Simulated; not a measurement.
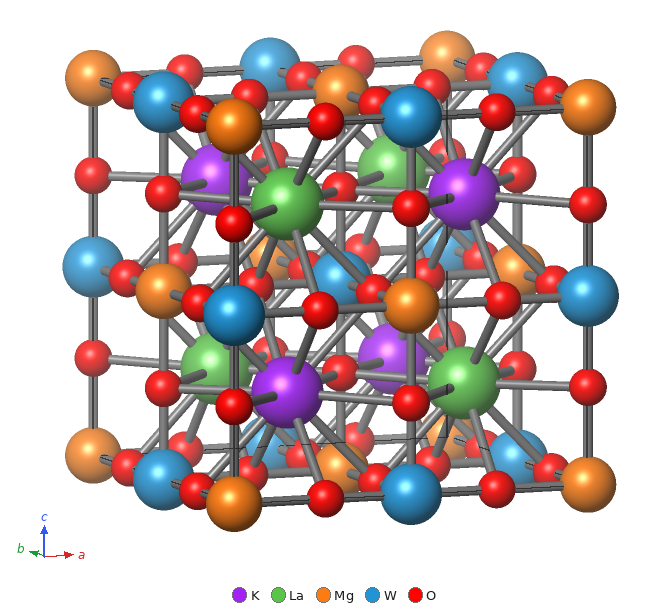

An orthographic ball-and-stick view of the structure, slightly off an axis. The wireframe shows the conventional unit cell.

KLaMgWO6, space group F-43m (No. 216), a = 7.895 Å, b = 7.895 Å, c = 7.895 Å, α = 90.00°, β = 90.00°, γ = 90.00°. Its origin is a structure listed in the Materials Project. Earlier steps of the study, as a rule a relaxation of our own, may have changed the cell and positions, so they can lie some per cent off the listed ones. It was run through an electronic-structure code as a DFT input.

This one geometry was computed with an electronic-structure code (DFT, plane waves, PAW) at five levels of theory: PBE, r2SCAN, PBE0, HSE06 and PBE with spin-orbit coupling. It was relaxed beforehand with r2SCAN.

**Which level gives the highest pressure at this volume, and what does that say about its equilibrium volume?**

Highest: PBE (4.6 GPa) and PBE with spin-orbit coupling (4.4 GPa), which points to the largest equilibrium volume. Lowest, with the smallest volume: PBE0 (-1.4 GPa) and HSE06 (-1.4 GPa). Levels within 0.5 GPa of each other can't be told apart.

**How does the band gap change with the level of theory?**

PBE with spin-orbit coupling: a gap of 2.66 eV, indirect; PBE: a gap of 2.68 eV, indirect; r2SCAN: a gap of 3.08 eV, indirect; HSE06: a gap of 4.18 eV, indirect; PBE0: a gap of 4.94 eV, indirect.

**Collect the results in a table.**

| level | cutoff (eV) | k-mesh of the run's cell | gap (eV) | pressure (GPa) |
| --- | --- | --- | --- | --- |
| PBE | 420 | 6×6×6 | 2.68 | 4.6 |
| r2SCAN | 500 | 6×6×6 | 3.08 | 0.0 |
| PBE0 | 420 | 4×4×4 | 4.94 | -1.4 |
| HSE06 | 420 | 4×4×4 | 4.18 | -1.4 |
| PBE with spin-orbit coupling | 420 | 6×6×6 | 2.66 | 4.4 |

Gaps are taken on the k-mesh or band path of each run.

Cost: 5 timed runs behind this (inputs of 10 atoms) needed 4.1 to 53 s of wall time each (median 17 s), on 8 threads of Arm Neoverse V2. Among them: PBE band structure, 4.1 s; r2SCAN single point, 4.2 s; PBE0 single point, 52 s; HSE06 single point, 53 s. Launch command: `dft run input.yaml --threads 8 --pin off --max-ram 11059MiB --backend cpu --events-out ev --progress --plain --runs-dir out`. Each time covers all that its run computed. The hosts were shared with other jobs. The program was a development build.
